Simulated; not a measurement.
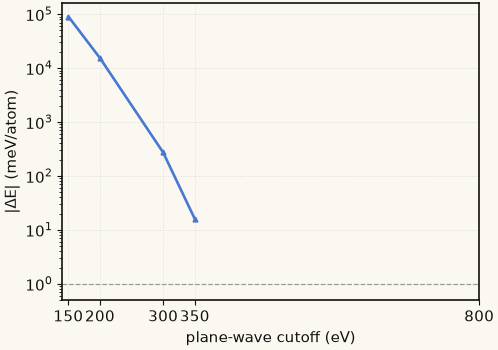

Convergence test: the plane-wave cutoff (density cutoff scaled with it) is varied and all else is held.
System: Cu (Fm-3m, 1 atom in the cell).
Method: DFT, PBE, PAW with the program's default frozen-core files, scalar-relativistic; 17×17×17 k-mesh, Fermi–Dirac smearing of 0.03 eV.
ΔE is the free energy less its value at the largest setting, 800 eV.
Dashed lines or grey bands mark the tolerance: 1 meV/atom.

Q: From which setting is the free energy converged to 1 meV/atom?

A: The free energy at the last setting but one, 350 eV, is still more than 1 meV/atom from the largest setting's value, so the scan doesn't show it converged. It is off by 90000 meV/atom at 150 eV, 270 meV/atom at 300 eV and 16 meV/atom at 350 eV (always above it). The smaller bases give higher energies, which fall towards the limit as the basis grows.

Time and hardware: 5 timed runs behind this took 1.6 to 3.2 s of wall time each (median 1.7 s), on one thread (processor not recorded). The program was a development build.
